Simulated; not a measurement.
# Geometry relaxation, with input and output: Sb

Sb (4 atoms in the cell), computed with DFT PBE+D3(BJ), scalar-relativistic, plane waves, PAW, no spin polarisation.

The structure derives from an entry of the Crystallography Open Database. It belongs to a series of runs on one base structure; here: 0 of 4 Sb sites taken by N, cell and atoms relaxed. Figures and captions count atoms from 1; the log counts them from 0 in places.

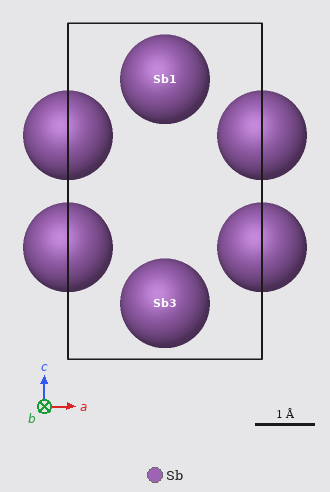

*The starting structure (spheres-only view of the cell of the calculation, along the b axis; atoms are numbered from 1 in the order of the input).*

Summary

| quantity | value |
| --- | --- |
| outcome | converged |
| space group (tolerance 0.01 Å) | P6₃/mmc (194) |
| electrons treated | 60 |
| free energy | −25938.9663 eV |
| Fermi energy | 12.230 eV |
| gap on the k-point mesh | none (metallic) |
| pressure | −0.01 GPa |
| final volume | 104.49 Å³ |
| largest force (length of the vector) at the end | 0.005 eV/Å |
| final cell | a = 3.320 Å, b = 5.474 Å, c = 5.750 Å, α = 90.00°, β = 90.00°, γ = 90.00° |
| hardware | 1 thread of an x86-64 CPU, shared host |
| wall time | 47 s |
| peak memory | 0.94 GiB |

Input file
```yaml
crystal:
  lattice:
    - [1.6574437026, 2.8707767037, 0.0]
    - [0.0, 0.0, 5.491132516]
    - [4.972331108, -2.8707767037, 0.0]
  atoms:
    - { symbol: Sb, position: [0.5, 0.25, 0.8333333333] }
    - { symbol: Sb, position: [0.0, 0.25, 0.3333333333] }
    - { symbol: Sb, position: [0.5, 0.75, 0.1666666667] }
    - { symbol: Sb, position: [1.0, 0.75, 0.6666666667] }
basis:
  ecutwfc: 420
kpoints:
  mp_grid: { grid: [16, 8, 10] }
hamiltonian:
  xc: pbe
  dispersion: d3bj
scf:
  occupations: { method: gaussian, width: 0.1 }
output:
  forces: true
  stress: true
  eigenvalues: true
relax:
  adjacent_minimum: "off"
  f_tol: 0.015
  max_steps: 60
  cell: { stress_tol: 0.15 }
```

The program's output
```
Engine: dft, x86_64-unknown-linux-gnu
Pseudopotentials: kind: paw
Pseudopotential: Sb, paw, valence charge 15, recommended cutoff 420 eV (normal), Sb.paw
Functional definition: PBE
  parameter kappa = 0.804
  parameter beta = 0.06672455060314922
  exchange = pbe_x(kappa = kappa, mu = beta*pi^2/3)
  correlation = pbe_c(beta = beta)
Crystal: 4 atoms, lattice volume = 104.511 Å³
Basis set: ecut = 420 eV, 2051 PW (Γ), exchange–correlation on 48×80×80 points (8 copies of the dense FFT grid, shifted against one another)
Bands: 36, of which v1, the nominal top of the filled ones, is band 30 counted from 1 (29 counted from 0)
Symmetry: 16 space group operations
Space group: P63/mmc (ITA 194), of the structure as read, at distance tolerance 4.7e-5 Å
k-points: 270 of 1280
Non-local potential: Sb, projectors of the file, l = 0: 2, l = 1: 2, l = 2: 2, l = 3: 2
PAW form: soft (Blöchl's): semilocal exchange-correlation on the pseudo side does not see the compensation charge
PAW one-centre angular grid: Sb, 590 points (default); XC on 64 Gauss nodes
Initial density: superposition of atomic densities (neutral atoms: chi_scale 0, normalization atom), corrected by the library's trained network
Initial wavefunctions: pseudopotential atomic-orbital guess
Functional: x = pbe(κ = 0.804, μ = 0.2195149727645171), c = pbe(β = 0.06672455060314922)
SCF iter   1: F=—  HF=-25938.967373 eV  |F-HF|=—  |Δ(HF+E_count)|=         —  Δρ=1.44e-3  dr2=1.40e-3  ethr=1.77e-3  ⟨swp⟩=7.1  Hψ=39769  notcnv=0
preconditioner: auto → Kerker (q_TF=auto, 2.487 Å⁻¹)  [metal: Δε(μ)=0.013 eV  Ē_g=7.603 eV  σ=0.100 eV  W_gap=0.07  n_scr=34 (ndim 8)  ℏωp=16.2 eV  f_vac=0.000  D(μ)=2.31/eV (n_scr^D=10)]
SCF iter   2: F=—  HF=-25938.965449 eV  |F-HF|=—  |Δ(HF+E_count)|=   1.92e-3  Δρ=9.67e-4  dr2=6.28e-4  ethr=2.33e-6  ⟨swp⟩=2.0  Hψ=19866  notcnv=0
SCF iter   3: F=—  HF=-25938.965728 eV  |F-HF|=—  |Δ(HF+E_count)|=   2.79e-4  Δρ=5.27e-4  dr2=2.09e-4  ethr=1.05e-6  ⟨swp⟩=2.0  Hψ=12071  notcnv=0
SCF iter   4: F=—  HF=-25938.965864 eV  |F-HF|=—  |Δ(HF+E_count)|=   1.36e-4  Δρ=1.40e-4  dr2=1.02e-5  ethr=3.49e-7  ⟨swp⟩=3.0  Hψ=17793  notcnv=0
SCF iter   5: F=—  HF=-25938.965849 eV  |F-HF|=—  |Δ(HF+E_count)|=   1.44e-5  Δρ=3.67e-5  dr2=8.49e-7  ethr=1.71e-8  ⟨swp⟩=2.0  Hψ=17454  notcnv=0
SCF iter   6: F=-25938.965849 eV  HF=-25938.965849 eV  |F-HF|=1.83e-8  |Δ(HF+E_count)|=   2.55e-7  Δρ=5.12e-6  dr2=2.98e-8  ethr=1.67e-10  ⟨swp⟩=5.3  Hψ=43357  notcnv=0
SCF 1 converged in 6 iterations: F = -25938.965849 eV  dr2 = 2.98e-8
  greatest PAW one-centre occupation: 0.996 electrons in one spin orbital (limit 2), on the Sb atom at site 3 (counted from 0), in its partial waves of l = 2
relax step   1: F+E_penalty+E_count = -25938.96584892 eV  Δ(F+E_penalty+E_count) = +0.000e0 eV  max|allowed force component| = 3.073e-3 eV/Å  Δτ_max = 0.0000 Å  P = -0.008 GPa  Ω = 104.511 Å³  (6 SCF iters, dr2 threshold 1.00e-7 eV, accepted)
Crystal: 4 atoms, lattice volume = 104.487 Å³
Basis set: ecut = 420 eV, 2063 PW (Γ), exchange–correlation on 48×80×80 points (8 copies of the dense FFT grid, shifted against one another)
Initial density: handed on by an earlier stage of this run
Initial wavefunctions: those handed on with the density
iter 1 solved again at ethr=8.91e-9 eV; its pass at ethr=3.10e-3 eV (dr2=5.35e-6 eV) is discarded
SCF iter   1: F=—  HF=-25938.966289 eV  |F-HF|=—  |Δ(HF+E_count)|=         —  Δρ=1.09e-4  dr2=1.47e-5  ethr=8.91e-9  ⟨swp⟩=3.4  Hψ=54091  notcnv=0
eigensolver tolerance schedule calibrated: the retry pair's looser diagonalisation under-reported the residual by θ = 0.64 (0.11/decade); ethr = c·dr2/N_el runs at the constant in force after the calibration composes with the one it found (an armed cap, an earlier calibration), c = 7.6e-2
preconditioner: auto → Kerker (q_TF=auto, 2.487 Å⁻¹)  [metal: Δε(μ)=0.008 eV  Ē_g=7.603 eV  σ=0.100 eV  W_gap=0.05  n_scr=34 (ndim 8)  ℏωp=16.2 eV  f_vac=0.000  D(μ)=2.30/eV (n_scr^D=10)]
SCF iter   2: F=—  HF=-25938.966296 eV  |F-HF|=—  |Δ(HF+E_count)|=   6.95e-6  Δρ=7.26e-5  dr2=6.80e-6  ethr=8.91e-9  ⟨swp⟩=1.0  Hψ=9734  notcnv=0
SCF iter   3: F=-25938.966295 eV  HF=-25938.966294 eV  |F-HF|=2.16e-8  |Δ(HF+E_count)|=   1.21e-6  Δρ=7.62e-6  dr2=4.04e-8  ethr=2.16e-10  ⟨swp⟩=5.1  Hψ=45370  notcnv=0
SCF 2 converged in 3 iterations: F = -25938.966295 eV  dr2 = 4.04e-8
relax step   2: F+E_penalty+E_count = -25938.96629451 eV  Δ(F+E_penalty+E_count) = -4.456e-4 eV  max|allowed force component| = 4.274e-3 eV/Å  Δτ_max = 0.0019 Å  P = -0.013 GPa  Ω = 104.487 Å³  energy of the carried Pulay correction = +7.203e-6 eV  (3 SCF iters, dr2 threshold 1.70e-7 eV, accepted)
Initial wavefunctions: pseudopotential atomic-orbital guess (no wavefunctions were taken with the density)
iter 1 solved again at ethr=3.17e-7 eV; its pass at ethr=3.10e-3 eV (dr2=1.90e-4 eV) is discarded
SCF iter   1: F=—  HF=-25938.966276 eV  |F-HF|=—  |Δ(HF+E_count)|=         —  Δρ=8.87e-6  dr2=4.50e-8  ethr=3.17e-7  ⟨swp⟩=3.0  Hψ=62268  notcnv=0
eigensolver tolerance schedule: the retry pair's looser diagonalisation over-reported the residual by 4225.35 of it (diagonalisation noise at 0.76 of the residual, at the tolerance the schedule requests for it); recorded, not acted on — ethr = c·dr2/N_el stays at c = 1.0e-1
SCF iter   2: F=—  HF=-25938.966284 eV  |F-HF|=—  |Δ(HF+E_count)|=   8.21e-6  Δρ=5.49e-6  dr2=2.07e-8  ethr=7.49e-11  ⟨swp⟩=2.8  Hψ=19466  notcnv=0
SCF iter   3: F=—  HF=-25938.966284 eV  |F-HF|=—  |Δ(HF+E_count)|=   1.02e-8  Δρ=1.28e-6  dr2=1.47e-9  ethr=3.45e-11  ⟨swp⟩=2.0  Hψ=11552  notcnv=0
SCF iter   4: F=-25938.966284 eV  HF=-25938.966284 eV  |F-HF|=0.00e0  |Δ(HF+E_count)|=  1.96e-10  Δρ=4.79e-7  dr2=2.08e-10  ethr=1.00e-12  ⟨swp⟩=5.6  Hψ=34345  notcnv=0
SCF 3 converged in 4 iterations: F = -25938.966284 eV  dr2 = 2.08e-10
relax step   3: F+E_penalty+E_count = -25938.96628420 eV  Δ(F+E_penalty+E_count) = +1.031e-5 eV  max|allowed force component| = 4.279e-3 eV/Å  Δτ_max = 0.0000 Å  P = -0.013 GPa  Ω = 104.487 Å³  stress off target by 2.86e-2 GPa  SCF on the basis re-selected at this cell (its energy is not comparable with the rows above)  (4 SCF iters)
```

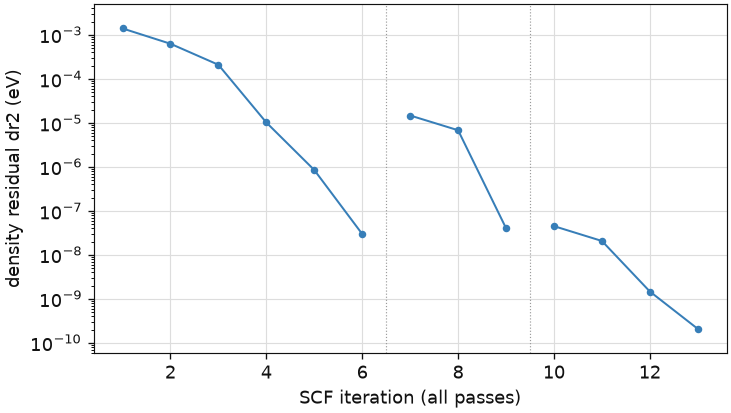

*Convergence of the self-consistent field: density residual dr2 against the SCF iteration. The dotted lines part the SCF passes of the relaxation: geometry steps, rejected trials and re-solves on a re-selected basis.*

The passes take 6, 3 and 4 iterations.

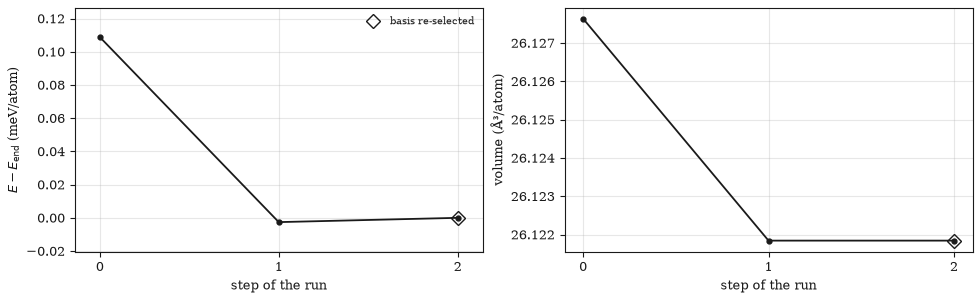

*Progress of the relaxation, step by step (the first geometry is step 0 here and step 1 in the log).*

After 1 geometry step the energy has fallen by 0.1 meV per atom. The largest force component goes from 0.0031 to 0.0043 eV/Å. The pressure goes from −0.01 to −0.01 GPa. The atoms keep their places relative to the cell (all moves are under 0.005 Å). Among the contacts that change: Sb1–Sb1 3.315 → 3.320 Å. The space group stays P6_3/mmc (No. 194). A last SCF at the same geometry on a re-selected plane-wave basis shifts the energy by +0.0 meV per atom. (Atoms are counted from 1 in the order of the input.)

```
basis re-selected at this cell: Δ(F+E_penalty+E_count) = +1.031e-5 eV, ΔP = +0.000 GPa vs the last step (what re-selecting the basis moved, of the pressure what is left beyond the Pulay correction that the steps carried, after the strain that the cell walked since its last selection, with what the two solves' SCF thresholds leave and, on support functions, any second-order correction that the steps lacked; it is no measure of the basis error at this ecutwfc). This SCF's stress stands 2.86e-2 GPa from its target on what of the cell is left free (relax.cell.stress_tol is 1.50e-1 GPa) and its largest allowed force component is 4.28e-3 eV/Å (relax.f_tol is 1.50e-2 eV/Å): within both
SCF converged after 4 iterations
Free energy (F): -25938.966284 eV
Harris-Foulkes:  -25938.966284 eV  (|F-HF|=0.00e0)
Internal energy: -25938.954809 eV  (E = F + TS)
E sigma→0 (E₀):  -25938.960546 eV
Entropy (-TS):   -0.011476 eV (-2.869 meV/atom)
Fermi energy:    12.230301 eV
--- Per-component energies (eV) ---
  E_band       = -549.321208
  E_kinetic    = 828.360680
  E_local      = -5635.816286  (includes V_loc(G=0)·N_el)
  E_nonlocal   = 1446.006141
  E_hartree    = 2584.970552
  E_xc         = -555.302335
  E_vxc        = -386.942955  (∫ρ·V_xc dr)
  E_paw        = -18297.640382  (= ΣΔE_a)
  E_vpaw       = -1970.869774  (= ΣTr[D̂ρ^β])
  E_aug_tail   = -0.000006  (compensation charges beyond the density's cutoff)
  E_ewald      = -6307.369932
  E_disp       = -2.163242  (pairwise vdW)
  E_smearing   = -0.011476  (= −TS)
  E_closure    = -0.000000  (closes the sum)
  Σ components = -25938.966284   (vs F -25938.966284, Δ=0.00e0)
--- Forces (eV/Å), atoms counted from 1 ---
  atom   1  Sb    -0.00427878     0.00247036     0.00000000
  atom   2  Sb    -0.00427878     0.00247036     0.00000000
  atom   3  Sb     0.00427878    -0.00247036    -0.00000000
  atom   4  Sb     0.00427878    -0.00247036    -0.00000000
  max |Σ_I F_I| component: 1.39e-17 eV/Å
--- Stress (GPa, compression-positive) ---
       -0.017989       0.018340      -0.000000
        0.018340       0.003188       0.000000
       -0.000000       0.000000      -0.024187
  P = ⅓ Tr σ = -0.0130 GPa (-0.130 kbar)
--- Band table (eV; the first three rows and the last of 270) ---
  k-point 0: bands = ["-17.1921", "-17.1631", "-17.1621", "-17.1517", "-17.1511", "-17.1510", "-17.1467", "-17.1466", "-17.1421", "-17.1421", "-17.1298", "-17.1295", "-17.1159", "-17.1092", "-17.0774", "-17.0768", "-17.0725", "-17.0721", "-17.0667", "-17.0601", "-0.9903", "2.7611", "2.8581", "4.0763", "6.1516", "7.7267", "8.9588", "9.8338", "12.0108", "12.6438", "15.9563", "16.0052", "16.0166", "16.7400", "17.6584", "17.6613"]
  k-point 1: bands = ["-17.1912", "-17.1622", "-17.1616", "-17.1514", "-17.1512", "-17.1507", "-17.1459", "-17.1447", "-17.1411", "-17.1401", "-17.1304", "-17.1303", "-17.1151", "-17.1105", "-17.0785", "-17.0766", "-17.0739", "-17.0725", "-17.0686", "-17.0621", "-0.9446", "2.4254", "2.8986", "4.3284", "6.1994", "7.5775", "9.3693", "9.5537", "12.3561", "12.6927", "15.4848", "15.8063", "16.0026", "16.7875", "17.4030", "17.6267"]
  k-point 2: bands = ["-17.1888", "-17.1614", "-17.1596", "-17.1518", "-17.1498", "-17.1498", "-17.1438", "-17.1391", "-17.1374", "-17.1344", "-17.1324", "-17.1321", "-17.1143", "-17.1126", "-17.0815", "-17.0789", "-17.0761", "-17.0743", "-17.0727", "-17.0680", "-0.8076", "1.8149", "3.0194", "4.5814", "6.3423", "7.6218", "8.9860", "10.2128", "12.8386", "13.1153", "14.3260", "15.3522", "16.1396", "16.7053", "16.9314", "17.4972"]
  k-point 269: bands = ["-17.1782", "-17.1782", "-17.1782", "-17.1782", "-17.1521", "-17.1521", "-17.1521", "-17.1521", "-17.1136", "-17.1136", "-17.1136", "-17.1136", "-17.0711", "-17.0711", "-17.0711", "-17.0711", "-17.0622", "-17.0622", "-17.0622", "-17.0622", "3.6678", "3.6678", "3.6678", "3.6678", "6.6811", "6.6811", "6.6811", "6.6811", "13.8950", "13.8950", "13.8950", "13.8950", "13.9873", "13.9873", "13.9873", "13.9873"]
--- Relaxed structure (2 steps of the walk, 2 accepted, 1 SCFs on fresh bases) ---
  F+E_penalty+E_count = -25938.96628420 eV   max|allowed force component| = 4.279e-3 eV/Å   (the final SCF, on the basis selected at the relaxed cell)
  cell:  # Å, volume = 104.4874 Å³
    - [1.6600027847395613, 2.875209163932566, -2.347559037354264e-34]
    - [0.0, -4.490338014340165e-34, 5.4735896426246775]
    - [4.979472890772934, -2.87490001385238, 2.347559037332191e-34]
  atoms:
    - { symbol: Sb, position: [0.4999999999999999, 0.25000000000000006, 0.833001590151433] }
    - { symbol: Sb, position: [2.928268274387684e-35, 0.25000000000000006, 0.33300159015143316] }
    - { symbol: Sb, position: [0.5, 0.7500000000000001, 0.16699840984856687] }
    - { symbol: Sb, position: [1.0000000000000002, 0.7500000000000001, 0.6669984098485671] }
```
